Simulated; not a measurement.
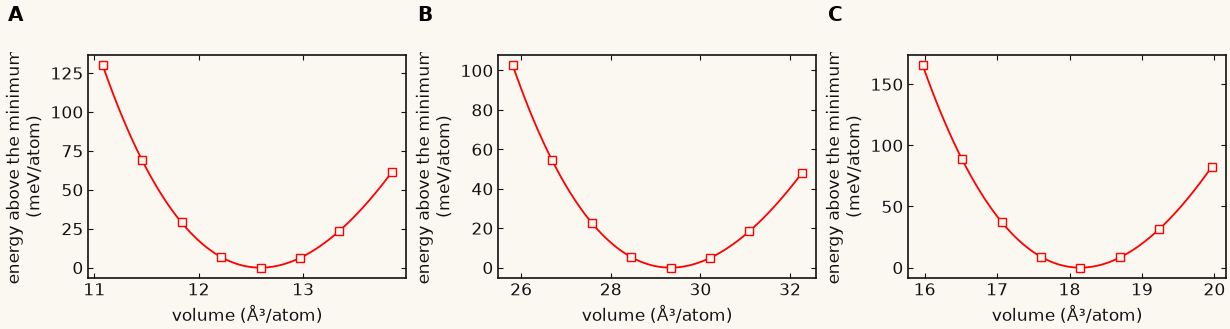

Each panel shows the energy above the minimum against volume for one of these solids: AlCr₂, I4/mmm (No. 139); Nb, Im-3m (No. 229); YTe, Fm-3m (No. 225).

How it was computed, with an electronic-structure code: third-order Birch-Murnaghan fit to density functional energies at scaled volumes of the given relaxed cell, shape and atoms relaxed at each volume (as far as symmetry leaves them free); energies count from the fitted minimum; plane waves with PAW datasets, Γ-centred k mesh. Level: PBE, no spin polarisation.

Q: Which panel belongs to which solid?

A: A is AlCr₂ (energy above the minimum from 0.0 meV/atom to 130.0 meV/atom, V0 12.59 Å³/atom, B0 184 GPa); B is YTe (energy above the minimum from 0.0 meV/atom to 102.6 meV/atom, V0 29.33 Å³/atom, B0 62.1 GPa); C is Nb (energy above the minimum from 0.0 meV/atom to 165.5 meV/atom, V0 18.15 Å³/atom, B0 168 GPa).

For AlCr₂, limits of the calculation: no spin polarisation, a magnetic state may lie lower.

Timing: 24 of the runs behind this took 0.88 s to 2.1 min of wall time each (median 4.7 s), on 1 to 2 threads of various Arm Neoverse and Intel Xeon processors. The hosts were shared with other jobs. The program was a development build.
